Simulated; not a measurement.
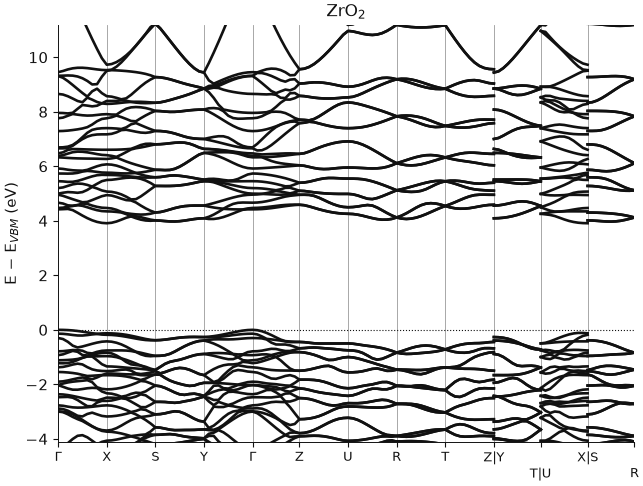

Band structure. Energies are counted from the top of the valence band.

This input was run:

```yaml
crystal:
  lattice:
    - [5.26, 0.0, 0.0]
    - [0.0, 5.068, 0.0]
    - [0.0, 0.0, 5.077]
  atoms:
    - { symbol: Zr, position: [0.53, 0.733, 0.25] }
    - { symbol: Zr, position: [0.47, 0.267, 0.75] }
    - { symbol: Zr, position: [0.03, 0.267, 0.25] }
    - { symbol: Zr, position: [0.97, 0.733, 0.75] }
    - { symbol: O, position: [0.729, 0.463, 0.5] }
    - { symbol: O, position: [0.271, 0.537, 0.0] }
    - { symbol: O, position: [0.229, 0.537, 0.5] }
    - { symbol: O, position: [0.771, 0.463, 0.0] }
    - { symbol: O, position: [0.861, 0.932, 0.394] }
    - { symbol: O, position: [0.139, 0.068, 0.894] }
    - { symbol: O, position: [0.361, 0.068, 0.394] }
    - { symbol: O, position: [0.639, 0.932, 0.894] }
hamiltonian:
  xc: revpbe
  pseudopotentials: { kind: paw }
kpoints:
  mp_grid: { grid: [4, 4, 4] }
  band_path:
    path:
      - [[0.0, 0.0, 0.0], [0.0, 0.5, 0.0], [0.0, 0.5, 0.5], [0.0, 0.0, 0.5], [0.0, 0.0, 0.0], [0.5, 0.0, 0.0], [0.5, 0.5, 0.0], [0.5, 0.5, 0.5], [0.5, 0.0, 0.5], [0.5, 0.0, 0.0]]
      - [[0.0, 0.0, 0.5], [0.5, 0.0, 0.5]]
      - [[0.5, 0.5, 0.0], [0.0, 0.5, 0.0]]
      - [[0.0, 0.5, 0.5], [0.5, 0.5, 0.5]]
    npoints: 10
scf:
  occupations: { method: fermi_dirac, width: 0.05 }
  n_extra_bands: 30
output:
  forces: true
  stress: true
  eigenvalues: true
  fatbands: true
```

System: ZrO₂, space group Pca2_1, 12 atoms in the cell.

revPBE, built-in PAW, no spin polarisation, no spin-orbit coupling, 4×4×4 k mesh, 420 eV cutoff, Fermi-Dirac smearing of 0.05 eV.

> Is there a gap? Give its size, its kind and where the band edges lie.

The bands leave a gap. The gap along this path is 3.91 eV and indirect, from the valence-band top at Γ to the conduction-band bottom at X; the smallest direct gap is 4.03 eV, between U and X.

> What are the direct gaps at U, Z and R?

The direct gaps are 4.76 eV at U, 5.03 eV at Z and 4.96 eV at R.

> How much do the top valence band and the lowest conduction band disperse along the path?

The top valence band spans 0.8 eV and the lowest conduction band 0.7 eV.

> How many bands meet at the valence-band top?

The top valence level at Γ is a single band, not degenerate (spin aside). The next level lies only 0.14 eV lower.

The PAW data sets were made with another functional. LDA, GGA and most meta-GGA functionals understate gaps. The cell is at 9 GPa in this functional. The usual form of ZrO2 is monoclinic. In reduced coordinates of the cell that was run, X is (0, 0.5, 0), S is (0, 0.5, 0.5), Y is (0, 0, 0.5), Z is (0.5, 0, 0), U is (0.5, 0.5, 0), R is (0.5, 0.5, 0.5) and T is (0.5, 0, 0.5).

Run time: a run of the revPBE band structure behind this (12 atoms in its input) took 43 s (wall time) on 4 threads of Arm Neoverse V2, with a peak memory of 0.94 GiB. The command was `dft run input.yaml --threads 4 --pin off --max-ram 11264MiB --backend cpu --events-out ev --progress --plain --runs-dir out`. The host was shared, so the time is rough. The program was a development build.
